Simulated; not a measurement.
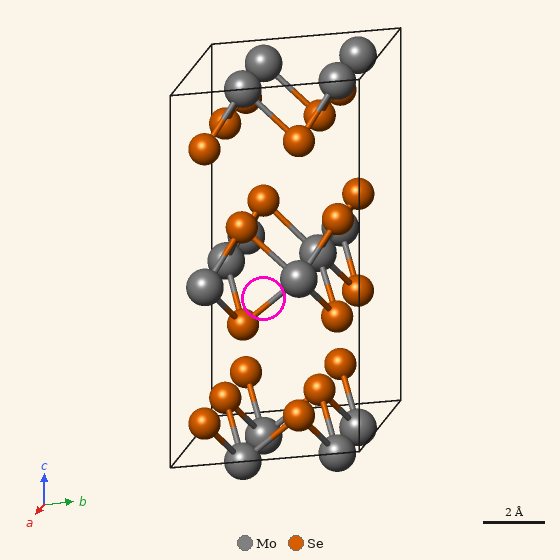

An orthographic ball-and-stick view of the structure, slightly off an axis. Atoms at the boundary of the supercell (the box) are drawn once for each face, edge or corner they touch. The host is MoSe2, in a cell of 24 sites, and the cell is neutral. A ring marks the defect's site.

What kind of defect was put in?

Answer. A selenium vacancy. Around the empty site lie three Mo at about 2.5 Å.

The atoms were relaxed in the host's cell with the program, DFT PBE+D3(BJ), scalar-relativistic, plane waves, PAW.

Cost: the PBE+D3(BJ) relaxation behind this (23 atoms in its input) took 2.6 min (wall time) on 4 threads of AMD EPYC 7B13 (Zen 3), with a peak memory of 2.4 GiB. The machine was shared with other jobs. The program was a development build.
